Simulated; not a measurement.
Run report: Mo₆H, geometry relaxation (part 2 of 2)

Continued. System: Mo₆H (slab, 7 atoms in the cell). Method: DFT PBE, scalar-relativistic, plane waves, PAW, PAW set soft_1, no spin polarisation; cutoff 420 eV, 6×6×1 k-mesh, Gaussian smearing of 0.1 eV. The structure derives from an entry of the Crystallography Open Database. The input holds or restrains some coordinates.

Geometry of the input (Å; fractional positions):
```
4.4696  0.0000  0.0000
-2.2348  3.8708  0.0000
0.0000  0.0000  19.7596
Mo 0.6667  0.3333  0.2024
Mo 0.3333  0.6667  0.2486
Mo 0.0000  0.0000  0.2948
Mo 0.6667  0.3333  0.3369
Mo 0.3333  0.6667  0.3780
Mo 0.0000  0.0000  0.4180
H  0.6667  0.3333  0.4347
```

```
WARN: The input density's exchange-correlation potential varies sharply where the density is thin. Do not read a vacuum level from v_tot or v_xc, or from such a field of the output density. On a cell that repeats whose density bears no net charge and no dipole along the vacuum's axis use v_es (v_loc + v_h of the components); under efield.dipole_correction with no amplitude use v_es + v_field, which holds any external_charges[].barrier, or the levels of the report's work_function block, which leave it out; under a non-zero efield.amplitude the vacuum is tilted and has no level; on a cell that repeats and bears such a dipole with no correction it is tilted too, and efield.dipole_correction with no amplitude gives each side of its ramp a level where efield: is served; in a cell that repeats whose density bears a net charge (total_charge, or a fill off its count) it is curved and has none; of a slab under crystal.periodic whose density bears no net charge use v_es, which has a level on each side, short of where the two are joined; of another it falls or rises all the way out and has none; of a slab beside external_charges read slab_vacuum_level instead, which it has where they leave it neutral. The grid or the basis barely resolves most such structure, and the values can differ between equally converged runs; as a rule a tighter scf.convergence.dr2_threshold does not remove it. Where the density itself ripples (under the LDA too) a higher basis.ecutwfc lessens it. The files hold the spikes' plane waves up to the density's cutoff. Files: v_tot and the like, and their columns of v_z.tsv (output.write_potential); v_xc and the like, and their columns of v_comp_z.tsv (output.write_potential_components); where files of the output density stand in their place, no point of their own thin density is over the threshold below, and this is of outcome.potential() and, of a run that writes arrays (npy), the arrays of these names. Measured: with its Gaussian average of σ = 0.25 Å subtracted twice, the exchange-correlation potential is over 0.1 eV at 2 of the grid points where the equally averaged density (valence and model cores) is under 1e-3 e/Å³, and 0.126 eV at the most among them, at an averaged density of 3.4e-7 e/Å³. See output.write_potential in the manual, Limitations
SCF converged after 3 iterations
Free energy (F): -29745.322997 eV
Harris-Foulkes:  -29745.322997 eV  (|F-HF|=5.63e-8)
Internal energy: -29745.268795 eV  (E = F + TS)
E sigma→0 (E₀):  -29745.295896 eV
Entropy (-TS):   -0.054202 eV (-7.743 meV/atom)
Fermi energy:    3.197910 eV
Dipole field:    D = 0.001972 V/Å  (p = 0.003725 e·Å, saw-weighted, corrected)
Work function:   Φ+ = 3.6952 eV   Φ− = 3.7341 eV
Levels:          The Fermi level and band energies are counted from a zero that moves with the ramp; work functions are not
--- Per-component energies (eV) ---
  E_band       = -1812.980753
  E_kinetic    = 2538.960923
  E_local      = -72120.024115  (includes V_loc(G=0)·N_el)
  E_nonlocal   = 899.045119
  E_hartree    = 34575.439886
  E_xc         = -1058.238023
  E_vxc        = -1318.808890  (∫ρ·V_xc dr)
  E_paw        = -19274.095757  (= ΣΔE_a)
  E_vpaw       = -963.069167  (= ΣTr[D̂ρ^β])
  E_aug_tail   = -0.000514  (compensation charges beyond the density's cutoff)
  E_efield     = 0.000004  (sawtooth field / dipole correction)
  E_vefield    = 0.013423  (∫n·V_field dr)
  E_ewald      = 24693.643682
  E_smearing   = -0.054202  (= −TS)
  E_closure    = 0.000000  (closes the sum)
  Σ components = -29745.322997   (vs F -29745.322997, Δ=0.00e0)
--- Forces (eV/Å), atoms counted from 1 ---
  atom   1  Mo    -0.00000000    -0.00000000     1.36203968
  atom   2  Mo     0.00000000    -0.00000000    -0.64731111
  atom   3  Mo    -0.00000000     0.00000000    -1.18989787
  atom   4  Mo    -0.00000000     0.00000000     0.13984563
  atom   5  Mo    -0.00000000     0.00000000     0.10275755
  atom   6  Mo     0.00000000    -0.00000000     0.22738743
  atom   7  H      0.00000000    -0.00000000     0.00519659
  max |Σ_I F_I| component: 1.79e-5 eV/Å
--- Band table (eV; the first three rows and the last of 7) ---
  k-point 0: bands = ["-57.9829", "-57.7519", "-57.6993", "-57.6689", "-57.5186", "-57.4301", "-32.4870", "-32.3006", "-32.3006", "-32.2674", "-32.2185", "-32.2185", "-32.0387", "-31.9252", "-31.9252", "-31.6121", "-31.6121", "-31.4655", "-31.4340", "-31.3207", "-31.3207", "-31.2667", "-31.2489", "-31.2489", "-3.4581", "-1.6705", "-1.5351", "-1.5351", "0.0310", "0.2194", "0.2194", "0.5558", "0.5558", "0.5683", "1.1146", "1.1146", "1.1404", "1.8774", "1.8774", "1.9880", "1.9880", "2.1663", "3.0471", "4.2781", "4.2781", "4.4315", "4.4655", "4.4655", "4.8712", "4.8712", "5.0823"]
  k-point 1: bands = ["-57.9616", "-57.7525", "-57.7066", "-57.6683", "-57.5267", "-57.4370", "-32.5239", "-32.4432", "-32.3856", "-32.2832", "-32.1082", "-32.1041", "-32.0185", "-31.9048", "-31.8578", "-31.5970", "-31.5880", "-31.4774", "-31.4377", "-31.3529", "-31.3229", "-31.3174", "-31.2459", "-31.2378", "-3.1418", "-1.6184", "-1.3210", "-1.3196", "-0.4964", "-0.0865", "0.0936", "0.2624", "0.6729", "0.7222", "1.1340", "1.1661", "1.5163", "1.7989", "1.9936", "2.2107", "2.3429", "2.4363", "3.2113", "3.9505", "3.9948", "4.3827", "4.4894", "4.5226", "4.7164", "4.7681", "5.1732"]
  k-point 2: bands = ["-57.9056", "-57.7710", "-57.7232", "-57.6581", "-57.5462", "-57.4510", "-32.6024", "-32.5725", "-32.3986", "-32.2411", "-32.1437", "-32.0878", "-31.8416", "-31.8112", "-31.7259", "-31.7153", "-31.5718", "-31.5396", "-31.4491", "-31.3626", "-31.3315", "-31.3253", "-31.2385", "-31.2356", "-2.4637", "-1.5631", "-1.0926", "-0.7257", "-0.6849", "-0.3190", "0.0529", "0.2008", "0.6867", "0.7118", "0.9364", "1.0665", "1.4344", "1.8028", "1.9107", "2.5131", "2.7857", "2.9033", "3.1329", "3.5052", "4.1472", "4.1841", "4.3065", "4.4407", "4.8087", "4.9345", "5.0611"]
  k-point 6: bands = ["-57.8303", "-57.7807", "-57.7784", "-57.6395", "-57.5660", "-57.4619", "-32.6517", "-32.5304", "-32.3599", "-32.2852", "-32.2066", "-32.1251", "-31.9019", "-31.7782", "-31.7044", "-31.5745", "-31.5689", "-31.5354", "-31.4891", "-31.3469", "-31.3349", "-31.2868", "-31.2864", "-31.2179", "-2.2272", "-1.0071", "-0.9718", "-0.9251", "-0.6607", "-0.4732", "0.0422", "0.7275", "0.7837", "0.9902", "1.1593", "1.2905", "1.2977", "1.9149", "2.1079", "2.4015", "2.5632", "2.9330", "3.1662", "3.1899", "3.7581", "3.8138", "4.0803", "4.1695", "4.4152", "4.4926", "4.8069"]
--- Relaxed structure (4 steps of the walk, 4 accepted, 0 SCFs on fresh bases) ---
  F+E_penalty+E_count = -29745.32299720 eV   max|allowed force component| = 5.197e-3 eV/Å
  atoms:
    - { symbol: Mo, position: [0.6666666666666665, 0.33333333333333337, 0.20243358840000003] }
    - { symbol: Mo, position: [0.33333333333333326, 0.6666666666666669, 0.24860608310000007] }
    - { symbol: Mo, position: [-9.251858538569898e-17, 5.2867763076619095e-18, 0.29477857770000004] }
    - { symbol: Mo, position: [0.6666666666666665, 0.33333333333333337, 0.33688211160000003] }
    - { symbol: Mo, position: [0.33333333333333326, 0.6666666666666669, 0.37797255640000005] }
    - { symbol: Mo, position: [-9.251858538569898e-17, 5.2867763076619095e-18, 0.4180034333000001] }
    - { symbol: H, position: [0.6666666666666665, 0.33333333333333337, 0.4334412588953531] }
```

## Trajectory as extended XYZ (Å, eV, eV/Å), 4 frames, from step=1 to step=4
```
7
Lattice="4.4696 0.0000 0.0000 -2.2348 3.8708 0.0000 0.0000 0.0000 19.7596" Properties=species:S:1:pos:R:3:forces:R:3 step=1 energy=-29745.32144
Mo    2.2348    1.2903    4.0000    0.0000   0.0000   1.3893
Mo    0.0000    2.5805    4.9123    0.0000   0.0000  -0.6477
Mo    0.0000    0.0000    5.8247    0.0000   0.0000  -1.1835
Mo    2.2348    1.2903    6.6566    0.0000   0.0000   0.2126
Mo    0.0000    2.5805    7.4686    0.0000   0.0000   0.1042
Mo    0.0000    0.0000    8.2596    0.0000   0.0000   0.2497
H     2.2348    1.2903    8.5900    0.0000   0.0000  -0.1249
7
Lattice="4.4696 0.0000 0.0000 -2.2348 3.8708 0.0000 0.0000 0.0000 19.7596" Properties=species:S:1:pos:R:3:forces:R:3 step=2 energy=-29745.32206
Mo    2.2348    1.2903    4.0000    0.0000   0.0000   1.3425
Mo    0.0000    2.5805    4.9123    0.0000   0.0000  -0.6475
Mo    0.0000    0.0000    5.8247    0.0000   0.0000  -1.1950
Mo    2.2348    1.2903    6.6566    0.0000   0.0000   0.0810
Mo    0.0000    2.5805    7.4686    0.0000   0.0000   0.1021
Mo    0.0000    0.0000    8.2596    0.0000   0.0000   0.2135
H     2.2348    1.2903    8.5472    0.0000   0.0000   0.1033
7
Lattice="4.4696 0.0000 0.0000 -2.2348 3.8708 0.0000 0.0000 0.0000 19.7596" Properties=species:S:1:pos:R:3:forces:R:3 step=3 energy=-29745.32300
Mo    2.2348    1.2903    4.0000    0.0000   0.0000   1.3621
Mo    0.0000    2.5805    4.9123    0.0000   0.0000  -0.6474
Mo    0.0000    0.0000    5.8247    0.0000   0.0000  -1.1899
Mo    2.2348    1.2903    6.6566    0.0000   0.0000   0.1397
Mo    0.0000    2.5805    7.4686    0.0000   0.0000   0.1030
Mo    0.0000    0.0000    8.2596    0.0000   0.0000   0.2274
H     2.2348    1.2903    8.5646    0.0000   0.0000   0.0053
7
Lattice="4.4696 0.0000 0.0000 -2.2348 3.8708 0.0000 0.0000 0.0000 19.7596" Properties=species:S:1:pos:R:3:forces:R:3 step=4 energy=-29745.32300
Mo    2.2348    1.2903    4.0000    0.0000   0.0000   1.3620
Mo    0.0000    2.5805    4.9123    0.0000   0.0000  -0.6473
Mo    0.0000    0.0000    5.8247    0.0000   0.0000  -1.1899
Mo    2.2348    1.2903    6.6566    0.0000   0.0000   0.1398
Mo    0.0000    2.5805    7.4686    0.0000   0.0000   0.1028
Mo    0.0000    0.0000    8.2596    0.0000   0.0000   0.2274
H     2.2348    1.2903    8.5646    0.0000   0.0000   0.0052
```

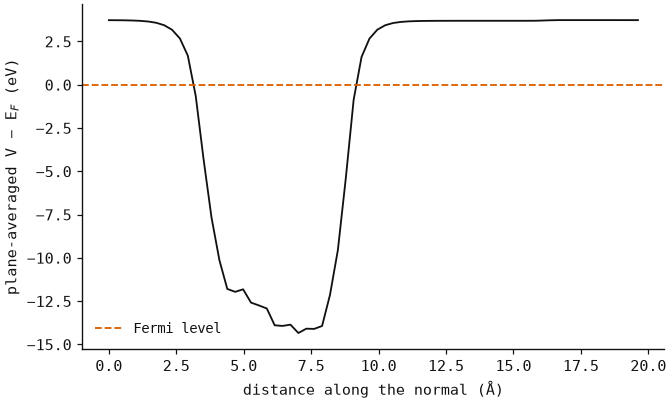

Plane average of the electrostatic potential energy of an electron across the cell, from the Fermi level. The vacuum level lies 3.70 eV above the Fermi level on the upper side and 3.73 eV on the lower.

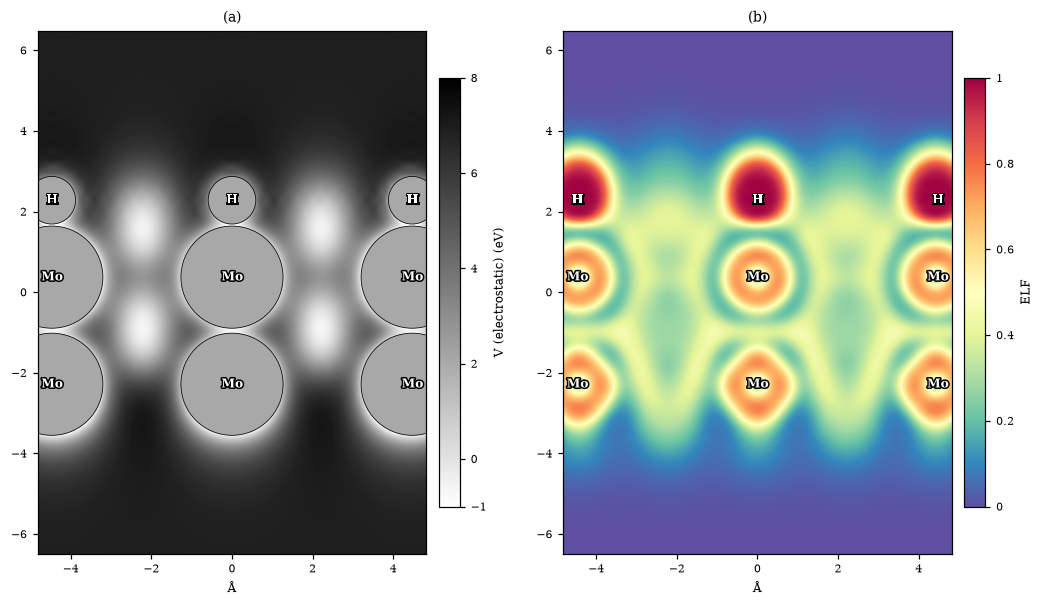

(a) electrostatic potential (local pseudopotential plus Hartree) felt by an electron; (b) electron localisation function on the (100) plane of the calculation cell, a cut from vacuum to vacuum. Grey discs, where drawn, cover atomic cores. The section cuts through Mo and H sites. Mo–H (1.91 Å): the ELF climbs to about 1 towards the hydrogen, as it does in any bond to H. Mo–Mo (2.66 Å): the ELF is about 0.40 at the midpoint; no localised pair between them. The strong features right at Mo lie inside the PAW spheres (semicore, d or f shells) and say nothing about bonding. The fields are those of the smooth PAW valence density.

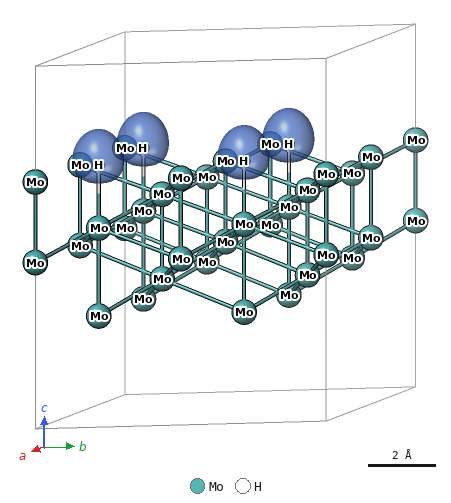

Isosurface of the electron localisation function at 0.65 (blue), seen slightly off an axis. Only the valence region is drawn (cores and ρ < 0.01 e/Å³ removed). Sticks mark near contacts. Counts are for one cell; the picture repeats the cell along the surface.  Values along some short contacts: Mo–H (1.91 Å): the ELF climbs to about 1 towards the hydrogen. Mo–Mo (2.43 Å): the ELF is about 0.45 at the midpoint; no shared electron pair.

## Results in brief

| quantity | value |
| --- | --- |
| outcome | converged under the restraints of the input |
| electrons treated | 85 |
| free energy | −29745.3230 eV |
| work function, top face | 3.70 eV |
| work function, bottom face | 3.73 eV |
| Fermi energy | 3.198 eV |
| gap on the k-point mesh | none (metallic) |
| final volume | 341.85 Å³ |
| work function (upper face) | 3.70 eV |
| largest force (length of the vector) at the end, held atoms and coordinates included | 1.362 eV/Å |
| hardware | 1 thread of Intel Xeon (Granite Rapids), 32 GiB of memory available, shared host |
| wall time | 20 s |
| peak memory | 0.53 GiB |

## Remarks

Warnings of the run: the exchange-correlation potential is rough where the density is thin.
